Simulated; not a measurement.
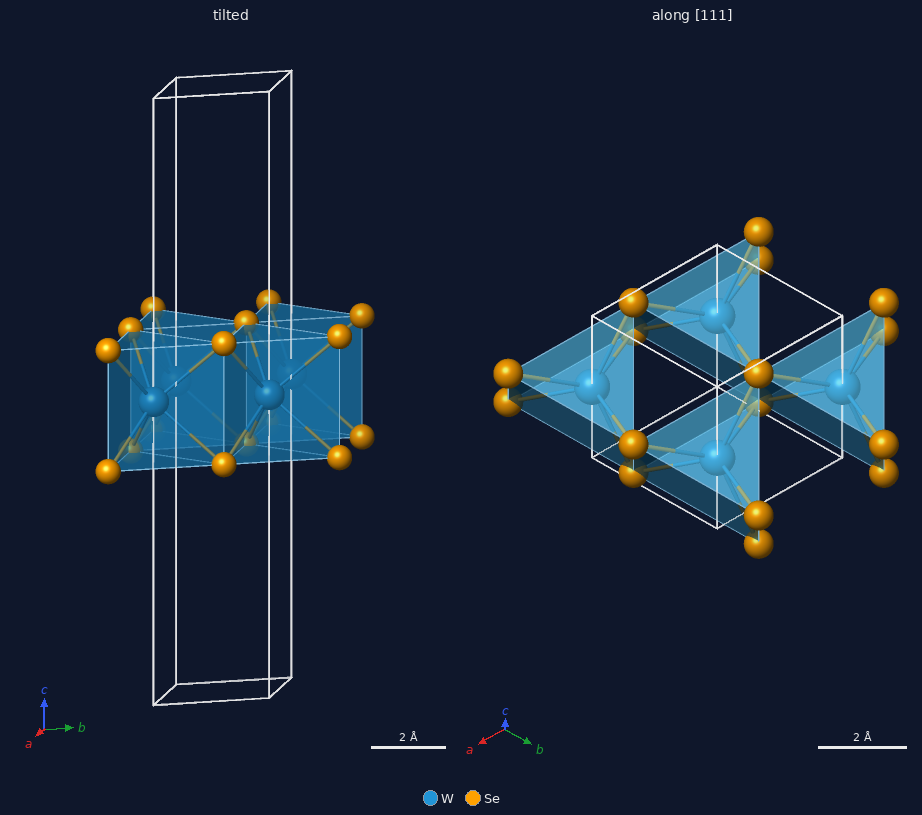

View slightly off an axis and along [111], drawn as a polyhedral model. The outline marks the simulation cell. Some atoms of the next cells are drawn as well.

Describe the crystal.

Chemical formula WSe$_{2}$. Atoms per cell: 3 (1 W, 2 Se). The polyhedra are WSe6 trigonal prisms; they share edges. W bonds to six Se in a trigonal prismatic arrangement at about 2.5 Å. Each Se atom is coordinated by three W in a trigonal pyramidal arrangement at about 2.5 Å. Some metal-metal contacts may not be counted. The contacts within bonding distance build WSe2 layers parallel to (001).

The initial geometry was a structure listed in the Materials Project. The cell was then strained or its atoms displaced on purpose. The program was used for an electronic-structure calculation on it.

Run time: the PBEsol single point behind this (3 atoms in its input) took 21 s of wall time on one thread (processor not recorded). The program was a development build.
